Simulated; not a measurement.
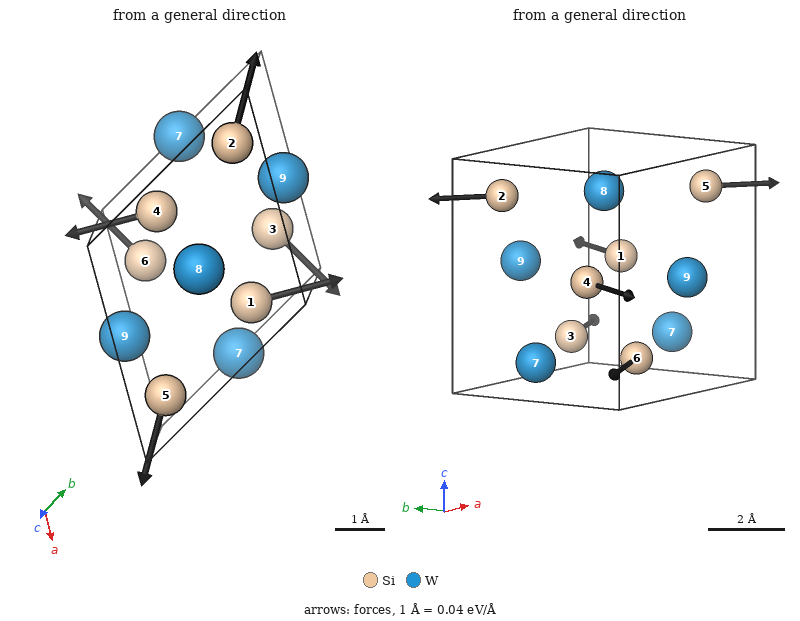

We look at a spheres-only model of the crystal from two general directions. The frame is the simulation cell; atoms at its boundary are shown with their periodic copies. The arrows are the computed forces on the atoms.

System: Si$_{2}$W. Theory: DFT PBEsol, scalar-relativistic, plane waves, PAW. Numerical settings: a cutoff energy of 420 eV, a 12×12×6 mesh of k-points, Gaussian smearing of 0.15 eV, no spin polarisation.

### Has this structure been optimised to equilibrium?

No. The atoms still feel forces of up to about 0.063 eV/Å, above a usual threshold of 0.01 to 0.03 eV/Å.

Its origin is a structure listed in the Materials Project. The cell was then strained or its atoms displaced on purpose. An electronic-structure calculation with the program was run on it.

Time and hardware: the PBEsol single point behind this (9 atoms in its input) took 4.8 s of wall time on 2 threads of AMD EPYC 9R45 (Zen 5), with a peak memory of 0.56 GiB. The host was shared, so the time is rough. The program was a development build.
